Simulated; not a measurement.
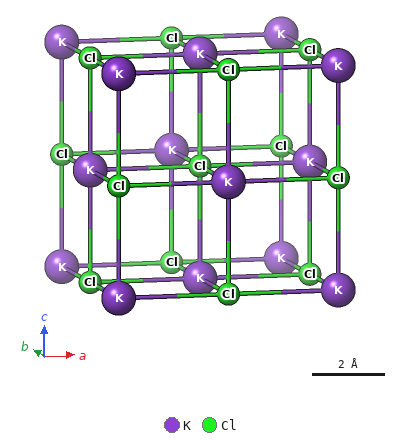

*The structure (ball-and-stick view of the cell 4 times as large as that of the calculation, set on its symmetry axes, seen slightly off an axis).*

Near neighbours in the crystal (not all of them lie inside the picture): K has 6 Cl at 3.16 Å; Cl has 6 K at 3.16 Å.

**Run report: KCl, band-structure calculation**

- system: KCl (2 atoms in the cell)
- method: DFT, PBEsol, PAW with the program's default frozen-core files, scalar-relativistic, no spin polarisation

The structure derives from an entry of the Crystallography Open Database. It belongs to a series of runs on one base structure; here: PAW files in place of LAPW.

The program's output:
```
Engine: dft, x86_64-unknown-linux-gnu
Pseudopotentials: kind: paw
Pseudopotential: K, paw, valence charge 9, recommended cutoff 420 eV (normal), K.paw
Pseudopotential: Cl, paw, valence charge 7, recommended cutoff 420 eV (normal), Cl.paw
Functional definition: PBEsol
  exchange = pbesol_x
  correlation = pbesol_c
Crystal: 2 atoms, lattice volume = 62.876 Å³
Basis set: ecut = 420 eV, 1243 PW (Γ), exchange–correlation on 60×60×60 points (8 copies of the dense FFT grid, shifted against one another)
Bands: 12, of which v1, the nominal top of the filled ones, is band 8 counted from 1 (7 counted from 0)
Symmetry: 48 space group operations
Space group: Fm-3m (ITA 225), of the structure as read, at distance tolerance 4.0e-5 Å
k-points: 20 of 343
Non-local potential: K, projectors of the file, l = 0: 3, l = 1: 2, l = 2: 2
Non-local potential: Cl, projectors of the file, l = 0: 2, l = 1: 2, l = 2: 2
PAW form: soft (Blöchl's): semilocal exchange-correlation on the pseudo side does not see the compensation charge
PAW frozen core: K, regenerated for the run's functional, and the local potential with it (the file was generated under x = pbe(κ = 0.804, μ = 0.2195149727645171), c = pbe(β = 0.06672455060314922))
PAW frozen core: Cl, regenerated for the run's functional, and the local potential with it (the file was generated under x = pbe(κ = 0.804, μ = 0.2195149727645171), c = pbe(β = 0.06672455060314922))
PAW one-centre angular grid: K, 110 points (default); XC on 64 Gauss nodes
PAW one-centre angular grid: Cl, 110 points (default); XC on 64 Gauss nodes
Initial density: superposition of atomic densities (neutral atoms: chi_scale 0, normalization atom), corrected by the library's trained network
Initial wavefunctions: pseudopotential atomic-orbital guess
Functional: x = pbesol(κ = 0.804, μ = 0.12345679012345678), c = pbesol(β = 0.046)
SCF iter   1: F=—  HF=-2580.740620 eV  |F-HF|=—  |Δ(HF+E_count)|=         —  Δρ=3.09e-3  dr2=8.07e-3  ethr=1.77e-3  ⟨swp⟩=6.2  Hψ=1525  notcnv=0
preconditioner: auto → none  [insulator: Δε(μ)=4.931 eV  Ē_g=15.080 eV  σ=0.030 eV  W_gap=1.00  n_scr=14 (ndim 8)  ℏωp=17.5 eV  f_vac=0.084  D(μ)=0.00/eV (n_scr^D=0)  ε∞_Penn≈2.4]
SCF iter   2: F=—  HF=-2580.737591 eV  |F-HF|=—  |Δ(HF+E_count)|=   3.03e-3  Δρ=9.62e-4  dr2=2.74e-4  ethr=5.05e-5  ⟨swp⟩=2.2  Hψ=564  notcnv=0
SCF iter   3: F=—  HF=-2580.737542 eV  |F-HF|=—  |Δ(HF+E_count)|=   4.97e-5  Δρ=3.96e-4  dr2=4.53e-5  ethr=1.71e-6  ⟨swp⟩=2.3  Hψ=398  notcnv=0
SCF iter   4: F=—  HF=-2580.737540 eV  |F-HF|=—  |Δ(HF+E_count)|=   1.79e-6  Δρ=6.54e-5  dr2=1.18e-6  ethr=2.83e-7  ⟨swp⟩=1.5  Hψ=306  notcnv=0
iter 5 did not close the SCF: its close was put off for the readings that it lacked (scf_convergence_deferred on its scf_iter line)
SCF iter   5: F=-2580.737540 eV  HF=-2580.737540 eV  |F-HF|=9.98e-9  |Δ(HF+E_count)|=   1.05e-7  Δρ=4.71e-6  dr2=1.02e-8  ethr=7.35e-9  ⟨swp⟩=2.5  Hψ=350  notcnv=0
SCF iter   6: F=-2580.737540 eV  HF=-2580.737540 eV  |F-HF|=2.80e-10  |Δ(HF+E_count)|=   1.34e-8  Δρ=1.09e-6  dr2=5.88e-10  ethr=6.38e-11  ⟨swp⟩=5.0  Hψ=1240  notcnv=0
SCF 1 converged in 6 iterations: F = -2580.737540 eV  dr2 = 5.88e-10
  greatest PAW one-centre occupation: 0.987 electrons in one spin orbital (limit 2), on the K atom at site 0 (counted from 0), in its partial waves of l = 0
NSCF: frozen V_eff on 99 k-points
SCF converged after 6 iterations
Free energy (F): -2580.737540 eV
Harris-Foulkes:  -2580.737540 eV  (|F-HF|=2.80e-10)
Internal energy: -2580.737540 eV  (E = F + TS)
E sigma→0 (E₀):  -2580.737540 eV
Fermi energy:    3.255405 eV
--- Per-component energies (eV) ---
  E_band       = -132.906775
  E_kinetic    = 415.066147
  E_local      = -838.758739  (includes V_loc(G=0)·N_el)
  E_nonlocal   = 42.381189
  E_hartree    = 280.327723
  E_xc         = -239.866096
  E_vxc        = -285.564778  (∫ρ·V_xc dr)
  E_paw        = -1403.613574  (= ΣΔE_a)
  E_vpaw       = -26.685806  (= ΣTr[D̂ρ^β])
  E_aug_tail   = 0.000090  (compensation charges beyond the density's cutoff)
  E_ewald      = -836.460597
  E_core_change = 0.186317  (= ΣΔE_core)
  E_smearing   = -0.000000  (= −TS)
  E_closure    = 0.000000  (closes the sum)
  Σ components = -2580.737540   (vs F -2580.737540, Δ=0.00e0)
--- Forces (eV/Å), atoms counted from 1 ---
  atom   1  K     -0.00000000     0.00000000    -0.00000000
  atom   2  Cl     0.00000000    -0.00000000     0.00000000
  max |Σ_I F_I| component: 1.85e-29 eV/Å
--- Stress (GPa, compression-positive) ---
       -0.556100      -0.000000       0.000000
       -0.000000      -0.556100       0.000000
        0.000000      -0.000000      -0.556100
  P = ⅓ Tr σ = -0.5561 GPa (-5.561 kbar)
--- PAW observables at the nuclei: V_zz in 10²¹ V/m², potentials from the cell's mean, atoms counted from 1 ---
  atom   1  K  V_zz =    -0.000000   η = 0.0000   by run symmetry: forbidden
            electrostatic potential = -2062.278256 V   contact ρ = 34665.401547 e/Å³
  atom   2  Cl V_zz =    +0.000000   η = 0.0000   by run symmetry: forbidden
            electrostatic potential = -1772.613569 V   contact ρ = 24015.946791 e/Å³
--- Band table (eV; the first three rows and the last of 20) ---
  k-point 0: bands = ["-26.3366", "-11.3540", "-9.8652", "-9.8652", "-9.8652", "0.7265", "0.7265", "0.7265", "5.7241", "9.0004", "9.0004", "9.0004"]
  k-point 1: bands = ["-26.3346", "-11.3914", "-9.8670", "-9.8670", "-9.8180", "0.4807", "0.6614", "0.6614", "6.2059", "8.8451", "9.2531", "9.2531"]
  k-point 2: bands = ["-26.3302", "-11.4683", "-9.8710", "-9.8710", "-9.7184", "0.0175", "0.5215", "0.5215", "7.2544", "8.7800", "9.9583", "9.9583"]
  k-point 19: bands = ["-26.3232", "-11.3624", "-9.9702", "-9.9343", "-9.7785", "0.1388", "0.2137", "0.3592", "8.3086", "9.0013", "10.0790", "10.5067"]
--- Löwdin populations: 2 sites ---
  site symbol       q [e]
     0      K      8.2394
     1     Cl      7.7022
  spilling = 0.003651 (of n_electrons = 16.000000)
--- Bader charges: 2 sites ---
  site symbol  charge [e]  shift [e]
     0      K      0.8363     0.0000
     1     Cl     -0.8363     0.0000
  estimated error of the sums over rays = 9.3e-5 e
```

File bader_charges.tsv:
```
# site	symbol	x_ang	y_ang	z_ang	partial_charge_e	electrons	volume_ang3	relative_density_drop	shared_charge_e	partial_wave_shift_e
# quadrature_error_electrons = 9.3e-5
0	K	0.0000	0.0000	0.0000	0.83631	18.16369	22.05	-	0.83631	0.00000
1	Cl	3.1561	3.1561	3.1561	-0.83631	17.83631	40.52	-	-0.83631	0.00000
```

File dos.tsv:
```
# E-E_F[eV]	g_bin_mean(E)[states/eV]	N(E)
# format = dft-dos/2
# fermi_ev = 3.255405
# fermi_mp_grid = 7 7 7
# fermi_mp_shift = 0 0 0
# g_bin_mean(E): the states in a bin one row spacing wide, centred on E, divided by that spacing. States that the method places at a single energy (under output.dos.method: tetrahedron, those of a tetrahedron whose four corners have one energy) are counted whole in the row whose bin holds that energy (on the edge of two bins, in the lower row). The sum of g_bin_mean over a run of rows, times the row spacing, is the number of states from half a spacing under the first of them to half a spacing over the last (a plain sum, not the trapezoid rule).
-14.000000	0.000000e0	4.000000e0
-13.800000	0.000000e0	4.000000e0
-13.600000	0.000000e0	4.000000e0
-13.400000	0.000000e0	4.000000e0
-13.200000	2.062331e1	4.527224e0
-13.000000	9.376473e0	9.186863e0
-12.800000	2.202128e-4	1.000000e1
-12.600000	0.000000e0	1.000000e1
-12.400000	0.000000e0	1.000000e1
-12.200000	0.000000e0	1.000000e1
-12.000000	0.000000e0	1.000000e1
-11.800000	0.000000e0	1.000000e1
-11.600000	0.000000e0	1.000000e1
-11.400000	0.000000e0	1.000000e1
-11.200000	0.000000e0	1.000000e1
-11.000000	0.000000e0	1.000000e1
-10.800000	0.000000e0	1.000000e1
-10.600000	0.000000e0	1.000000e1
-10.400000	0.000000e0	1.000000e1
-10.200000	0.000000e0	1.000000e1
-10.000000	0.000000e0	1.000000e1
-9.800000	0.000000e0	1.000000e1
-9.600000	0.000000e0	1.000000e1
-9.400000	0.000000e0	1.000000e1
-9.200000	0.000000e0	1.000000e1
-9.000000	0.000000e0	1.000000e1
-8.800000	0.000000e0	1.000000e1
-8.600000	0.000000e0	1.000000e1
-8.400000	0.000000e0	1.000000e1
-8.200000	0.000000e0	1.000000e1
-8.000000	0.000000e0	1.000000e1
-7.800000	0.000000e0	1.000000e1
-7.600000	0.000000e0	1.000000e1
-7.400000	0.000000e0	1.000000e1
-7.200000	0.000000e0	1.000000e1
-7.000000	0.000000e0	1.000000e1
-6.800000	0.000000e0	1.000000e1
-6.600000	0.000000e0	1.000000e1
-6.400000	0.000000e0	1.000000e1
-6.200000	0.000000e0	1.000000e1
-6.000000	0.000000e0	1.000000e1
-5.800000	0.000000e0	1.000000e1
-5.600000	0.000000e0	1.000000e1
-5.400000	0.000000e0	1.000000e1
-5.200000	0.000000e0	1.000000e1
-5.000000	0.000000e0	1.000000e1
-4.800000	0.000000e0	1.000000e1
-4.600000	0.000000e0	1.000000e1
-4.400000	0.000000e0	1.000000e1
-4.200000	0.000000e0	1.000000e1
-4.000000	0.000000e0	1.000000e1
-3.800000	0.000000e0	1.000000e1
-3.600000	2.042093e-1	1.000000e1
-3.400000	3.568715e0	1.023696e1
-3.200000	5.452222e0	1.146345e1
-3.000000	3.997466e0	1.198494e1
-2.800000	1.464386e1	1.457951e1
-2.600000	2.133523e0	1.593268e1
-2.400000	0.000000e0	1.600000e1
-2.200000	0.000000e0	1.600000e1
-2.000000	0.000000e0	1.600000e1
-1.800000	0.000000e0	1.600000e1
-1.600000	0.000000e0	1.600000e1
-1.400000	0.000000e0	1.600000e1
-1.200000	0.000000e0	1.600000e1
-1.000000	0.000000e0	1.600000e1
-0.800000	0.000000e0	1.600000e1
-0.600000	0.000000e0	1.600000e1
-0.400000	0.000000e0	1.600000e1
-0.200000	0.000000e0	1.600000e1
0.000000	0.000000e0	1.600000e1
0.200000	0.000000e0	1.600000e1
0.400000	0.000000e0	1.600000e1
0.600000	0.000000e0	1.600000e1
0.800000	0.000000e0	1.600000e1
1.000000	0.000000e0	1.600000e1
1.200000	0.000000e0	1.600000e1
1.400000	0.000000e0	1.600000e1
1.600000	0.000000e0	1.600000e1
1.800000	0.000000e0	1.600000e1
2.000000	0.000000e0	1.600000e1
2.200000	0.000000e0	1.600000e1
2.400000	2.590455e-5	1.600000e1
2.600000	1.040667e-2	1.600038e1
2.800000	5.719740e-2	1.600613e1
3.000000	1.143494e-1	1.602455e1
3.200000	1.453860e-1	1.604997e1
3.400000	1.855426e-1	1.608298e1
3.600000	2.293116e-1	1.612434e1
3.800000	2.862868e-1	1.617538e1
4.000000	4.854216e-1	1.624353e1
4.200000	9.756918e-1	1.638691e1
4.400000	1.273830e0	1.662480e1
4.600000	1.461903e0	1.688340e1
4.800000	2.339149e0	1.724938e1
5.000000	3.523850e0	1.783752e1
5.200000	1.567567e0	1.836935e1
5.400000	2.006469e0	1.872518e1
5.600000	2.752801e0	1.918913e1
5.800000	2.366929e0	1.977690e1
6.000000	4.918294e-1	2.002349e1
6.200000	3.681393e-1	2.009087e1
6.400000	4.672095e-1	2.017158e1
6.600000	6.241473e-1	2.027999e1
6.800000	1.521318e0	2.042234e1
7.000000	3.129371e0	2.092446e1
7.200000	3.178266e0	2.159961e1
7.400000	3.508468e0	2.223631e1
7.600000	5.033699e0	2.307045e1
7.800000	1.895435e0	2.395476e1
8.000000	0.000000e0	2.400000e1
```

File v_z.tsv:
```
# z_ang	v_es[eV]	v_tot[eV]
# format = dft-planar-average/11
# xc	pbesol
# density_cutoff_ev	1680
# datasets	K=:simpson_from_first_knot:soft:shift=-322793	Cl=:simpson_from_first_knot:soft:shift=-342430
# lattice	0.000000000	3.156100000	3.156100000
# lattice	3.156100000	0.000000000	3.156100000
# lattice	3.156100000	3.156100000	0.000000000
# sites	2
# site	19	0.000000000	0.000000000	0.000000000
# site	17	3.156100000	3.156100000	3.156100000
0.000000	-2.025765e-1	-8.200961e0
0.148780	-4.970983e-2	-8.012585e0
0.297560	3.996965e-1	-7.464234e0
0.446340	1.114819e0	-6.604559e0
0.595120	2.027317e0	-5.535320e0
0.743900	3.016949e0	-4.405296e0
0.892680	3.910797e0	-3.395332e0
1.041460	4.531670e0	-2.711987e0
1.190240	4.732830e0	-2.540680e0
1.339020	4.421932e0	-2.976598e0
1.487800	3.716359e0	-3.878386e0
1.636580	2.852197e0	-4.976925e0
1.785360	2.031325e0	-6.037225e0
1.934140	1.378929e0	-6.900031e0
2.082920	9.599187e-1	-7.462649e0
2.231700	8.150619e-1	-7.657926e0
2.380480	9.599187e-1	-7.462649e0
2.529260	1.378929e0	-6.900031e0
2.678040	2.031325e0	-6.037225e0
2.826820	2.852197e0	-4.976925e0
2.975600	3.716359e0	-3.878386e0
3.124380	4.421932e0	-2.976598e0
3.273160	4.732830e0	-2.540680e0
3.421940	4.531670e0	-2.711987e0
3.570720	3.910797e0	-3.395332e0
3.719500	3.016949e0	-4.405296e0
3.868280	2.027317e0	-5.535320e0
4.017059	1.114819e0	-6.604559e0
4.165839	3.996965e-1	-7.464234e0
4.314619	-4.970983e-2	-8.012585e0
```

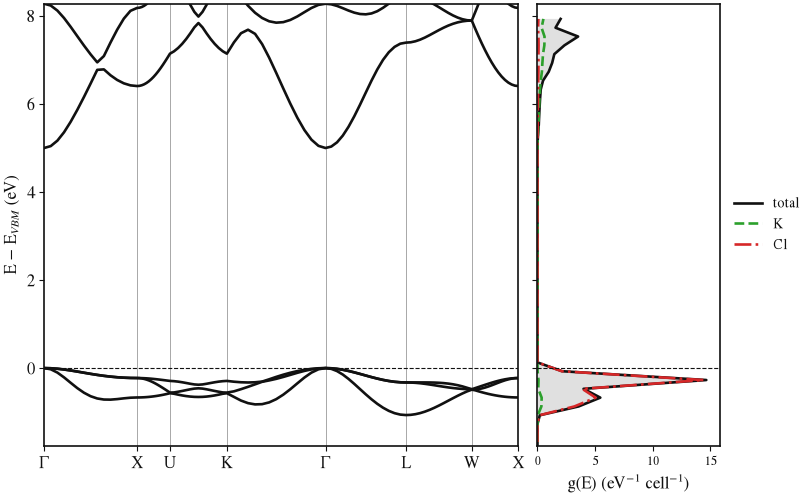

*Band structure along Γ–X–U–K–Γ–L–W–X and density of states (projected on Löwdin-orthogonalised atomic shells), with energies from the valence-band top.*

There is a gap of 5.00 eV on this path, direct, at Γ.

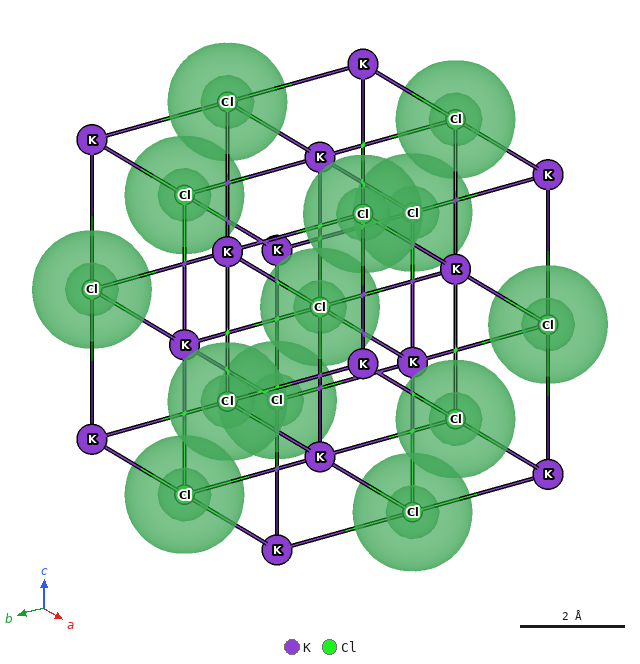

*Isosurface of the ELF at 0.8 (green), seen at an oblique angle. Core shells and regions of very low density are left out. Sticks mark near contacts. The outline is the cell set on symmetry axes.*

Profiles from the grid: K–Cl (3.16 Å): the ELF is about 0.10 at the midpoint, which marks ionic bonding with no shared pair. The fields are those of the smooth PAW valence density.

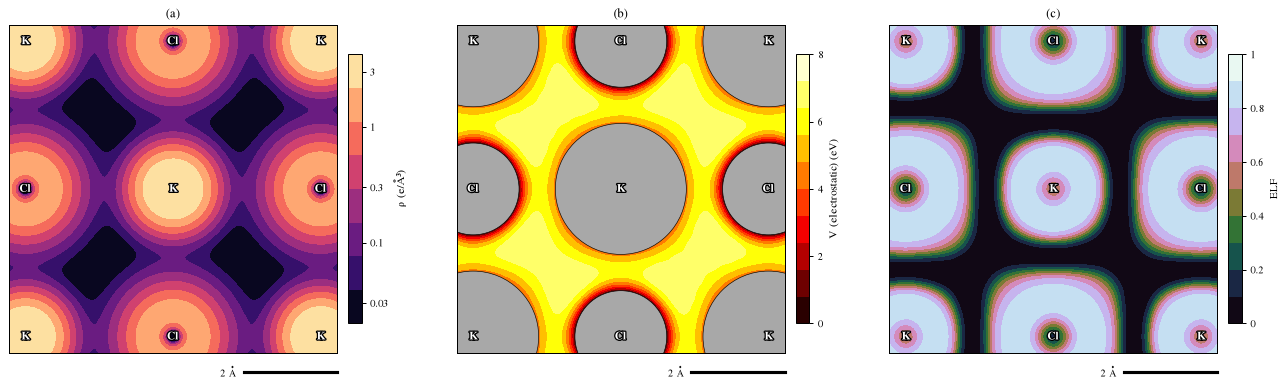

*(a) valence electron density; (b) electrostatic potential energy of an electron; (c) electron localisation function on the (100) plane of the conventional cell. Grey discs, where drawn, cover atomic cores.*

K–Cl (3.16 Å): ρ at the midpoint is about 0.09 e/Å³; the ELF is about 0.10 at the midpoint, as expected for two separate closed shells. Away from the nuclei the density in this plane falls to 0.02 e/Å³ at its lowest. The strong features right at K lie inside the PAW spheres (semicore, d or f shells) and say nothing about bonding. Outside the cores the potential energy rises away from the atoms and is highest about 1.6 Å from the nearest atoms; outside the discs it spans about 7 eV, and its zero is arbitrary.

The run was set up as follows.

The input:
```yaml
crystal:
  lattice:
    - [0.0, 3.1561, 3.1561]
    - [3.1561, 0.0, 3.1561]
    - [3.1561, 3.1561, 0.0]
  atoms:
    - { symbol: K, position: [0.0, 0.0, 0.0] }
    - { symbol: Cl, position: [0.5, 0.5, 0.5] }
kpoints:
  mp_grid: { grid: [7, 7, 7] }
  band_path:
    path:
      - [0.0, 0.0, 0.0]
      - [0.5, 0.0, 0.5]
      - [0.625, 0.25, 0.625]
      - [0.375, 0.375, 0.75]
      - [0.0, 0.0, 0.0]
      - [0.5, 0.5, 0.5]
      - [0.5, 0.25, 0.75]
      - [0.5, 0.0, 0.5]
    npoints: 14
scf:
  occupations: { method: fermi_dirac, width: 0.03 }
hamiltonian:
  xc: pbesol
  pseudopotentials: { kind: paw }
output:
  forces: true
  stress: true
  eigenvalues: true
  efg: { contact_densities: true }
  populations: true
  bader: true
  dos: { projected: true, de: 0.2, e_range: [-14, 8] }
  write_density: true
  write_potential: true
  elf: true
  volumetric_format: npy
```

Launch command:
```bash
dft run input.yaml --threads 1 --pin off --max-ram 3072MiB --backend cpu --events-out ev --progress --plain --runs-dir out
```

Key numbers:

| quantity | value |
| --- | --- |
| outcome | converged |
| space group (tolerance 0.01 Å) | Fm-3m (225) |
| electrons treated | 16 |
| free energy | −2580.7375 eV |
| Fermi energy | 3.255 eV |
| gap on the k-point mesh | 5.00 eV |
| pressure | −0.56 GPa |
| field gradient V_zz (10²¹ V/m²) | zero at all sites |
| largest force (length of the vector) | under 0.001 eV/Å |
| hardware | 1 thread of Intel Xeon (Granite Rapids), 64 GiB of memory available, shared host |
| wall time | 7 s |
| peak memory | 0.39 GiB |
